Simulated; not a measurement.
System: PbF₂, space group Fm-3m (No. 225).

Input file:
```
crystal:
  lattice:
    - [0.0, 2.96366, 2.96366]
    - [2.96366, 0.0, 2.96366]
    - [2.96366, 2.96366, 0.0]
  atoms:
    - { symbol: Pb, position: [0.0, 0.0, 0.0] }
    - { symbol: F, position: [0.75, 0.75, 0.75] }
    - { symbol: F, position: [0.25, 0.25, 0.25] }
hamiltonian:
  xc: pbesol
  pseudopotentials: { kind: paw }
kpoints:
  mp_grid: { grid: [6, 6, 6] }
scf:
  occupations: { method: fixed }
phonons:
  method: dfpt
  dielectric: true
  rigid_motions: translations
```

Command:
```bash
dft run input.yaml --threads 2 --pin off --max-ram 5632MiB --backend cpu --events-out ev --progress --plain --runs-dir out
```

Method: Born effective charges by linear response at the zone centre, in units of the proton charge, Cartesian axes of the given cell; plane-wave DFT, no spin polarisation. Level: PBEsol.

k mesh 6×6×6; occupations fixed; potentials built-in PAW; wave cutoff 420 eV; density cutoff 1680 eV; program settings xc grid level 2, xc grid task dfpt_response.

What does the calculation give for the mean Born effective charge of each atom? The cases: Pb; F 1; F 2.

The largest in size is that of Pb, 3.21 e, and the charges add up to 0.00 e. The charges are isotropic.

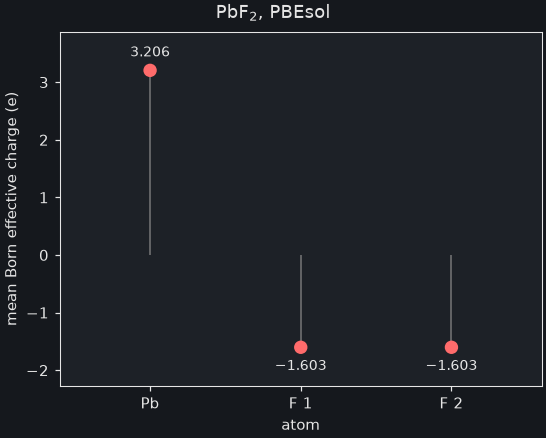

Caveats: spin-orbit coupling left out, heavy elements.

The PBEsol phonon run behind this took 6.1 s on 2 threads of Intel Xeon 6975P-C (Granite Rapids), with a peak memory of 0.55 GiB. The host was shared, and the program was a development build.
